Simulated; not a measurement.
ZnSe: geometry relaxation (part 2 of 2)

The same run, continued: ZnSe (P6₃mc, 4 atoms in the cell); DFT PBE, scalar-relativistic, plane waves, PAW, no spin polarisation; cutoff 420 eV, 12×12×4 k-mesh, Gaussian smearing of 0.02 eV. The structure derives from an entry of the Crystallography Open Database. It belongs to a series of runs on one base structure; here: the second end member.

## Output, continued
```
--- Forces (eV/Å), atoms counted from 1 ---
  atom   1  Zn    -0.00000000     0.00000000    -0.00065678
  atom   2  Zn     0.00000000    -0.00000000    -0.00065678
  atom   3  Se    -0.00000000     0.00000000     0.00065691
  atom   4  Se     0.00000000    -0.00000000     0.00065691
  max |Σ_I F_I| component: 2.53e-7 eV/Å
--- Stress (GPa, compression-positive) ---
        0.008851       0.000000      -0.000000
       -0.000000       0.008851      -0.000000
       -0.000000      -0.000000       0.015089
  P = ⅓ Tr σ = 0.0109 GPa (0.109 kbar)
--- Band table (eV; the first three rows and the last of 57) ---
  k-point 0: bands = ["-40.4697", "-40.4697", "-40.4681", "-40.4681", "-40.4680", "-40.4680", "-40.4644", "-40.4644", "-40.4643", "-40.4643", "-6.7411", "-6.0105", "-0.1068", "-0.0983", "-0.0983", "-0.0385", "-0.0385", "0.2052", "0.2052", "0.2516", "0.2516", "0.3723", "1.2926", "5.4847", "5.4847", "6.2499", "6.3313", "6.3313", "7.5221", "8.6231", "12.0456", "12.0456", "12.3134", "13.4278"]
  k-point 1: bands = ["-40.4697", "-40.4697", "-40.4681", "-40.4681", "-40.4680", "-40.4680", "-40.4644", "-40.4644", "-40.4643", "-40.4643", "-6.6466", "-6.1322", "-0.1030", "-0.0919", "-0.0919", "-0.0497", "-0.0497", "0.1309", "0.2137", "0.2137", "0.2466", "0.2466", "1.9735", "4.9680", "5.5974", "5.5974", "6.1941", "6.1941", "8.5970", "8.7694", "12.0237", "12.1624", "12.1624", "13.1008"]
  k-point 2: bands = ["-40.4697", "-40.4697", "-40.4680", "-40.4680", "-40.4680", "-40.4680", "-40.4644", "-40.4644", "-40.4644", "-40.4644", "-6.4028", "-6.4028", "-0.0732", "-0.0732", "-0.0732", "-0.0732", "-0.0542", "-0.0542", "0.2319", "0.2319", "0.2319", "0.2319", "3.3326", "3.3326", "5.8838", "5.8838", "5.8838", "5.8838", "9.0512", "9.0512", "12.5408", "12.5408", "12.5408", "12.5408"]
  k-point 56: bands = ["-40.4696", "-40.4696", "-40.4680", "-40.4680", "-40.4680", "-40.4680", "-40.4643", "-40.4643", "-40.4643", "-40.4643", "-5.8137", "-5.8137", "0.0087", "0.0087", "0.0233", "0.0233", "0.1731", "0.1731", "0.2061", "0.2061", "0.4593", "0.4593", "1.6656", "1.6656", "3.4825", "3.4825", "5.0658", "5.0658", "10.0578", "10.0578", "12.3317", "12.3317", "13.2372", "13.2372"]
--- Relaxed structure (3 steps of the walk, 3 accepted, 1 SCFs on fresh bases) ---
  F+E_penalty+E_count = -17579.05574452 eV   max|allowed force component| = 6.568e-4 eV/Å   (the final SCF, on the basis selected at the relaxed cell)
  cell:  # Å, volume = 94.2844 Å³
    - [4.047336173624924, -2.906352691758982e-11, 1.121583727484733e-18]
    - [-2.0236680867872923, 3.505095944029421, -5.607918637353905e-19]
    - [1.8390254256977813e-18, 1.3111158835048655e-33, 6.646158429704523]
  atoms:
    - { symbol: Zn, position: [0.33333333333333337, 0.6666666666666667, 0.005373366921094511] }
    - { symbol: Zn, position: [0.6666666666666667, 0.33333333333333337, 0.5053733669210946] }
    - { symbol: Se, position: [0.33333333333333337, 0.6666666666666667, 0.37962663307890554] }
    - { symbol: Se, position: [0.6666666666666667, 0.33333333333333337, 0.8796266330789055] }
```

## Trajectory as extended XYZ (Å, eV, eV/Å), 4 frames, from step=1 to step=4
```
4
Lattice="4.0200 0.0000 0.0000 -2.0100 3.4815 0.0000 0.0000 0.0000 6.5915" Properties=species:S:1:pos:R:3:forces:R:3 step=1 energy=-17579.04750 pressure_GPa=1.30
Zn    0.0000    2.3210    0.0344    0.0000   0.0000   0.0054
Zn    2.0100    1.1605    3.3302    0.0000   0.0000   0.0054
Se    0.0000    2.3210    2.5033    0.0000   0.0000  -0.0054
Se    2.0100    1.1605    5.7991    0.0000   0.0000  -0.0054
4
Lattice="4.0403 0.0000 0.0000 -2.0201 3.4990 0.0000 0.0000 0.0000 6.6374" Properties=species:S:1:pos:R:3:forces:R:3 step=2 energy=-17579.05480 pressure_GPa=0.28
Zn    0.0000    2.3326    0.0360    0.0000   0.0000  -0.0005
Zn    2.0201    1.1663    3.3547    0.0000   0.0000  -0.0005
Se    0.0000    2.3326    2.5194    0.0000   0.0000   0.0005
Se    2.0201    1.1663    5.8382    0.0000   0.0000   0.0005
4
Lattice="4.0473 0.0000 0.0000 -2.0237 3.5051 0.0000 0.0000 0.0000 6.6462" Properties=species:S:1:pos:R:3:forces:R:3 step=3 energy=-17579.05507 pressure_GPa=0.01
Zn    0.0000    2.3367    0.0357    0.0000   0.0000  -0.0007
Zn    2.0237    1.1684    3.3588    0.0000   0.0000  -0.0007
Se    0.0000    2.3367    2.5231    0.0000   0.0000   0.0007
Se    2.0237    1.1684    5.8461    0.0000   0.0000   0.0007
4
Lattice="4.0473 0.0000 0.0000 -2.0237 3.5051 0.0000 0.0000 0.0000 6.6462" Properties=species:S:1:pos:R:3:forces:R:3 step=4 energy=-17579.05575 pressure_GPa=0.01
Zn    0.0000    2.3367    0.0357    0.0000   0.0000  -0.0007
Zn    2.0237    1.1684    3.3588    0.0000   0.0000  -0.0007
Se    0.0000    2.3367    2.5231    0.0000   0.0000   0.0007
Se    2.0237    1.1684    5.8461    0.0000   0.0000   0.0007
```

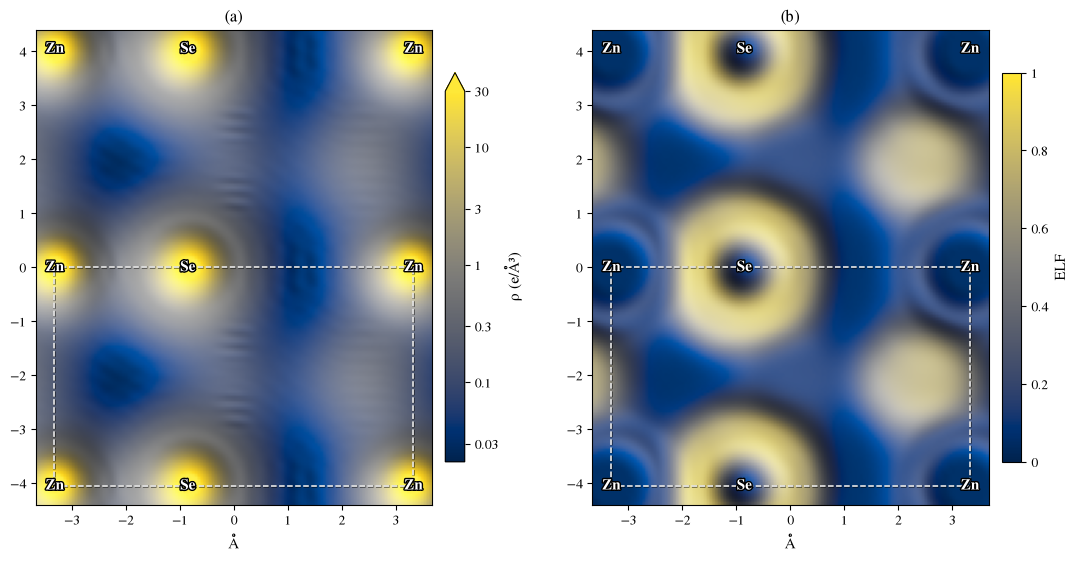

Figure 1. (a) valence charge density (pseudo); (b) ELF on the (11̄0) plane of the conventional cell. The section cuts through Zn and Se sites. Zn–Se (2.49 Å): the density is about 0.44 e/Å³ at the midpoint, with its minimum of 0.38 e/Å³ about 1.1 Å from Zn; the ELF is about 0.60 at the midpoint. Away from the nuclei the density in this plane falls to 0.02 e/Å³ at its lowest. The fields are those of the smooth PAW valence density.

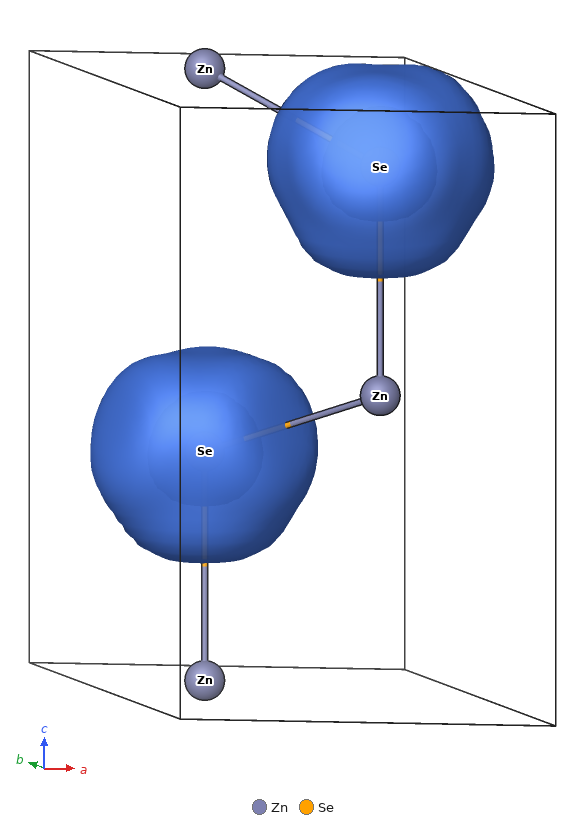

Figure 2. Isosurface of the ELF at 0.7 (blue), seen slightly off an axis. Only the valence region is drawn (cores and ρ < 0.01 e/Å³ removed). Sticks mark near contacts. The outline is the cell set on symmetry axes. Along the contacts the grid gives the following. Zn–Se (2.48 Å): the ELF is about 0.60 at the midpoint.

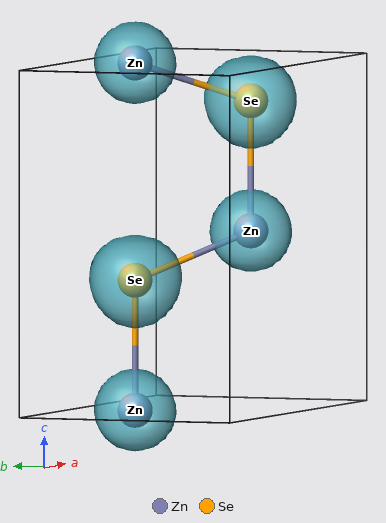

Figure 3. Isosurface of the valence pseudo-density at 0.8 e/Å³ (cyan), seen at an oblique angle. Sticks mark near contacts. The outline is the cell set on symmetry axes. At this value the density breaks into separate islands; it holds about 75 % of the electrons treated as valence. It is pinched off along the Zn–Se (2.48 Å) contacts. On the grid the lowest density along these lines, outside the cores, is 0.41 e/Å³ (Zn–Se, 2.48 Å).

The run was set up as follows.

## Input
```yaml
crystal:
  lattice:
    - [4.0200386679, 0.0, 0.0]
    - [-2.0100193339, 3.4814556106, 0.0]
    - [0.0, 0.0, 6.5915304773]
  atoms:
    - { symbol: Zn, position: [0.3333333333, 0.6666666667, 0.0052197925] }
    - { symbol: Zn, position: [0.6666666667, 0.3333333333, 0.5052197925] }
    - { symbol: Se, position: [0.3333333333, 0.6666666667, 0.3797802075] }
    - { symbol: Se, position: [0.6666666667, 0.3333333333, 0.8797802075] }
basis:
  ecutwfc: 420
kpoints:
  mp_grid: { grid: [12, 12, 4] }
hamiltonian:
  xc: pbe
scf:
  occupations: { method: gaussian, width: 0.02 }
output:
  forces: true
  stress: true
  eigenvalues: true
  write_density: true
  write_potential: true
  elf: true
  volumetric_format: npy
relax:
  adjacent_minimum: "off"
  f_tol: 0.005
  max_steps: 80
  cell: { stress_tol: 0.05 }
```

Run as:
```bash
dft run input.yaml --threads 2 --pin off --max-ram 5120MiB --backend cpu --events-out ev --progress --plain --runs-dir out
```

## Results in brief

| quantity | value |
| --- | --- |
| outcome | converged |
| space group (tolerance 0.01 Å) | P6₃mc (186) |
| electrons treated | 56 |
| free energy | −17579.0557 eV |
| Fermi energy | 6.927 eV |
| gap on the k-point mesh | 1.19 eV |
| pressure | 0.01 GPa |
| final volume | 94.28 Å³ |
| largest force (length of the vector) at the end | 0.001 eV/Å |
| final cell | a = 4.047 Å, b = 4.047 Å, c = 6.646 Å, α = 90.00°, β = 90.00°, γ = 120.00° |
| hardware | 2 threads of Intel Xeon (Sapphire Rapids), 32 GiB of memory available, shared host |
| wall time | 21 s (CPU time 42 s) |
| peak memory | 0.52 GiB |
